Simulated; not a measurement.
A periodic structure is given below.

```xyz
4
Lattice="3.9557 0.0000 0.0000 0.0000 3.9557 0.0000 0.0000 0.0000 3.9557" Properties=species:S:1:pos:R:3 pbc="T T T"
Ti    0.0000    0.0000    0.0000
Al    1.9778    1.9778    0.0000
Al    1.9778    0.0000    1.9778
Al    0.0000    1.9778    1.9778
```

Question: Describe what this structure looks like.

Answer: Chemical formula TiAl$_{3}$. Space group: Pm-3m (No. 221). Lattice: primitive cubic. It adopts the structure known as Cu₃Au (L1₂) type. In the cell are 1 Ti, 3 Al, which makes 1 formula unit. Around each Ti lie twelve Al in a cuboctahedral arrangement at 2.80 Å. The neighbours of Al are eight Al and four Ti in a cuboctahedral arrangement (2.80 Å to Al, 2.80 Å to Ti). The bonds build a three-dimensional framework.

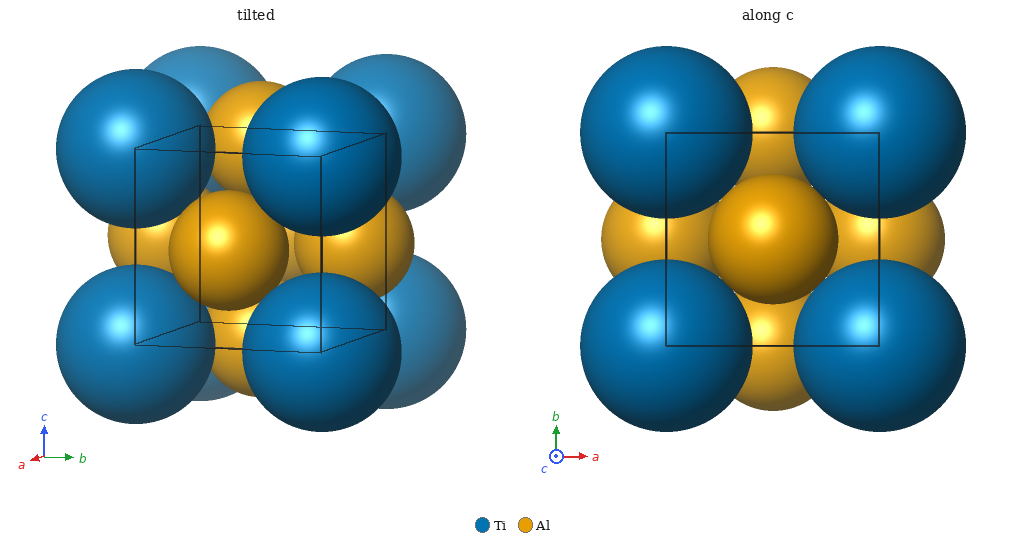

The figure gives a space-filling picture of the atoms, viewed slightly off an axis and along the c axis. The frame is the conventional unit cell; atoms at its boundary are shown with their periodic copies. Colours: titanium blue, aluminium orange.

The structure comes from a structure listed in the Materials Project. Earlier steps of the study, as a rule a relaxation of our own, may have changed the cell and positions, so they can lie some per cent off the listed ones. A calculation with the program used it as input.

Time and hardware: a run of the r2SCAN single point behind this (4 atoms in its input) took 4.8 s of wall time on one thread of AMD EPYC 9R45 (Zen 5), with a peak memory of 0.59 GiB. Command: `dft run input.yaml --threads 1 --pin off --max-ram 2560MiB --backend cpu --events-out ev --progress --plain --runs-dir out`. The host was shared, so the time is rough. The program was a development build.
